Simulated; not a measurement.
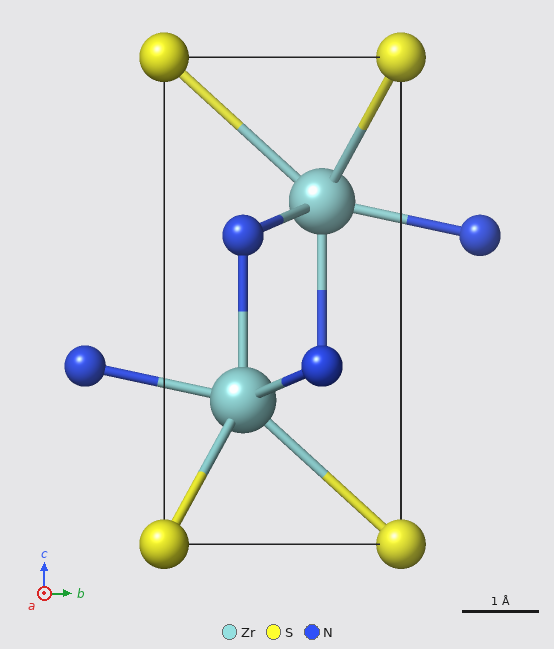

Ball-and-stick drawing of the structure, looking along the a axis. The frame is the conventional unit cell; atoms at its boundary are shown with their periodic copies. Some neighbours outside the box are added.

Lattice: a = 3.62 Å, b = 3.62 Å, c = 6.44 Å, α = 90.00°, β = 90.00°, γ = 120.00°.

Treated as bonds: N–Zr up to 2.69 Å, S–Zr up to 3.56 Å (cut-off distances).

The composition is Zr₂SN₂.

Describe the environment of the Zr atoms.

Four N and three S (about 2.1 Å to N, 2.8 Å to S). Some metal-metal contacts may not be counted.

What kind of network do the bonds form?

The bonds build a three-dimensional framework.

Source of the structure: a structure as deposited in the Crystallography Open Database. Atoms and cell were optimised with DFT, r2SCAN, plane waves, PAW.

The r2SCAN relaxation behind this (5 atoms in its input) took 27 s (wall time) on 2 threads of AMD EPYC 7R13 (Zen 3). The host was shared, and the program was a development build.
